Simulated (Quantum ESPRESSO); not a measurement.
**A series of single points on EuS**

System: EuS (Fm-3m, 2 atoms in the cell).
Method: Kohn-Sham DFT of a periodic cell, PBEsol, SSSP 1.3 efficiency PBE, spin-polarised (Quantum ESPRESSO 7.5).

The 7 runs differ only in the geometry, by an even scaling of the cell at fixed fractional positions. The structure derives from an entry of the Crystallography Open Database.

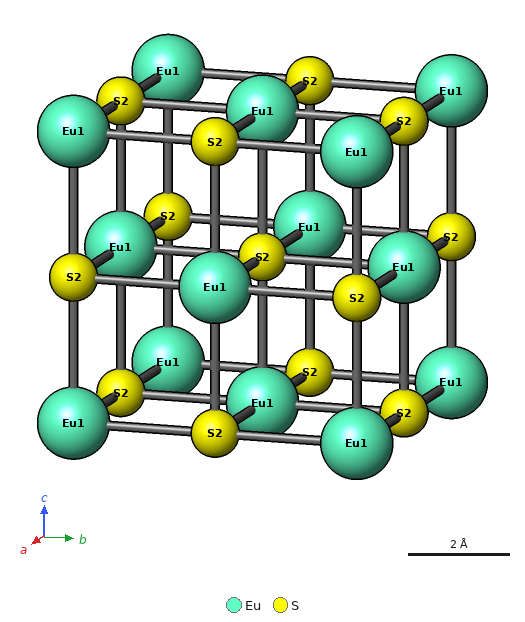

Figure 1. The structure of run 4 (ball-and-stick view of the cell 4 times as large as that of the calculation, set on its symmetry axes, seen slightly off an axis; atoms are numbered from 1 in the order of the input). An atom can appear more than once, as a periodic image.

### Input of run 4
```
&CONTROL
  calculation = 'scf'
  prefix = 'pwscf'
  outdir = './tmp'
  pseudo_dir = './pseudo'
  tstress = .true.
  disk_io = 'nowf'
/
&SYSTEM
  ibrav = 0
  nat = 2
  ntyp = 2
  ecutwfc = 55
  ecutrho = 440
  nbnd = 21
  input_dft = 'pbesol'
  occupations = 'smearing'
  smearing = 'fd'
  degauss = 0.00367493
  nspin = 2
  starting_magnetization(1) = 0.4118
  starting_magnetization(2) = 0
/
&ELECTRONS
  conv_thr = 4d-10
  electron_maxstep = 120
  mixing_beta = 0.3
/
ATOMIC_SPECIES
Eu   151.9640 Eu.paw.z_17.atompaw.wentzcovitch.v1.2.upf
S     32.0600 s_pbe_v1.4.uspp.F.UPF
CELL_PARAMETERS angstrom
   0.0000000000    2.9785000000    2.9785000000
   2.9785000000    0.0000000000    2.9785000000
   2.9785000000    2.9785000000    0.0000000000
ATOMIC_POSITIONS crystal
Eu     0.0000000000    0.0000000000    0.0000000000
S      0.5000000000    0.5000000000    0.5000000000
K_POINTS automatic
8 8 8 0 0 0
```

Command:
```bash
OMP_NUM_THREADS=1 mpirun -n 2 pw.x -nk 2 -in pw.in > pw.out
```

Run 2 differs from it as follows:
```diff
-   0.0000000000    2.9785000000    2.9785000000
-   2.9785000000    0.0000000000    2.9785000000
-   2.9785000000    2.9785000000    0.0000000000
+   0.0000000000    2.9382450654    2.9382450654
+   2.9382450654    0.0000000000    2.9382450654
+   2.9382450654    2.9382450654    0.0000000000
```

### Results, with one run withheld

| run | volume per atom (Å³) | free energy per atom, from the lowest run given (meV) | pressure (GPa) |
| --- | --- | --- | --- |
| 1 | 24.838 | 0.00 | −3.57 |
| 2 | 25.367 | ? | ? |
| 3 | 25.895 | 29.37 | −5.29 |
| 4 | 26.424 | 48.10 | −6.07 |
| 5 | 26.952 | 69.11 | −6.73 |
| 6 | 27.481 | 92.13 | −7.25 |
| 7 | 28.009 | 116.90 | −7.75 |

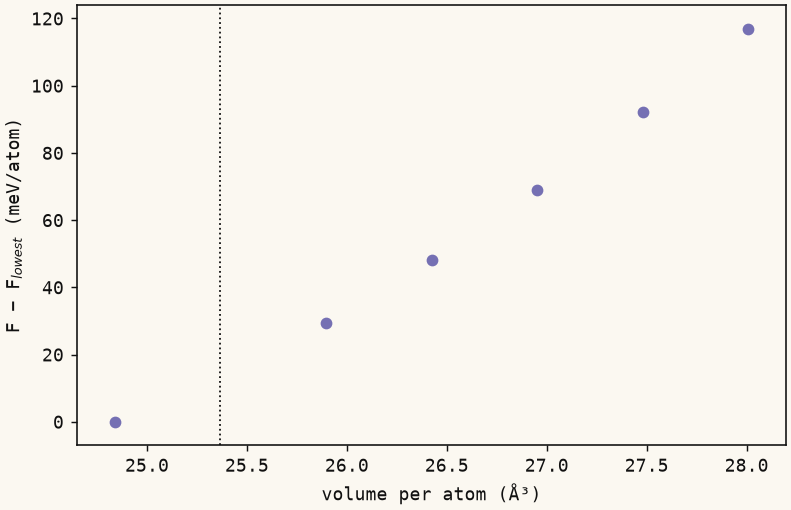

Figure 2. Free energy per atom of the runs given; the dotted line marks run 2.

Fit the runs given and predict run 2.

A cubic polynomial in V^(−2/3) (the Birch–Murnaghan form), fitted to the 6 runs given, misses them by at most 0.01 meV per atom. With x = V^(−2/3) − 0.11232 Å⁻², it reads F = 53.515 − 13771 x + 6.4919e+05 x² + 1.2993e+06 x³ (meV per atom). At run 2 it gives 13.23 meV per atom, and the run itself gives 13.23. The slope of the fit gives a pressure −dF/dV of −4.47 GPa there, and the run prints −4.47 GPa. The fit has no minimum inside this range.

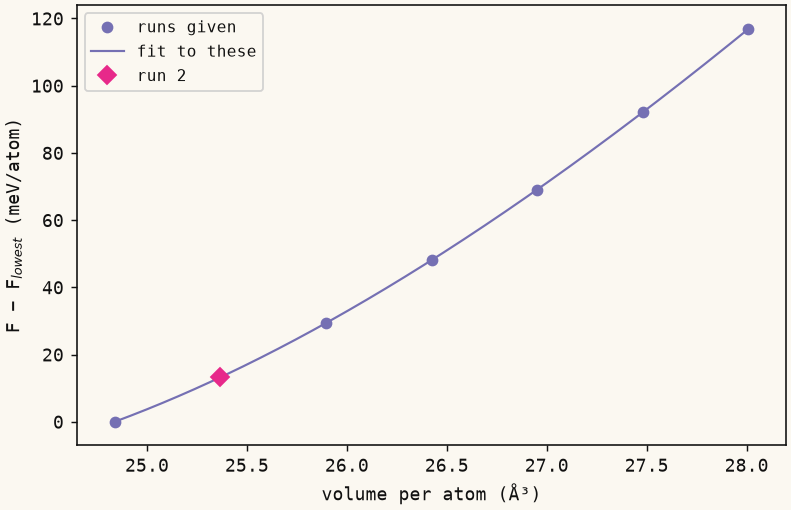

Figure 3. The fit and the withheld run.

### Some lines of the output (run 2)
```
[...]
     total energy              =    -659.38932941 Ry
     total energy              =    -659.39415036 Ry
     total energy              =    -659.39421204 Ry
     total energy              =    -659.39424081 Ry
     total energy              =    -659.39424498 Ry
     total energy              =    -659.39424712 Ry
     total energy              =    -659.39424836 Ry
     total energy              =    -659.39424910 Ry
     total energy              =    -659.39424913 Ry
     the Fermi energy is    10.8132 ev
!    total energy              =    -659.39424913 Ry
     The total energy is F=E-TS. E is the sum of the following terms:
     Computing stress (Cartesian axis) and pressure
          total   stress  (Ry/bohr**3)                   (kbar)     P=      -44.66
```

Notes: Further notes kept with the run: potentials made for another functional. Points of doubt noted for this run: potentials made for another functional.

Cost: 7 timed runs behind this (PBEsol single point; inputs of 2 atoms) took 2.2 to 3.6 min of wall time each (median 2.9 min), on 2 MPI ranks of Intel Xeon Platinum 8375C (Ice Lake). The hosts were shared with other jobs, which can slow a run.
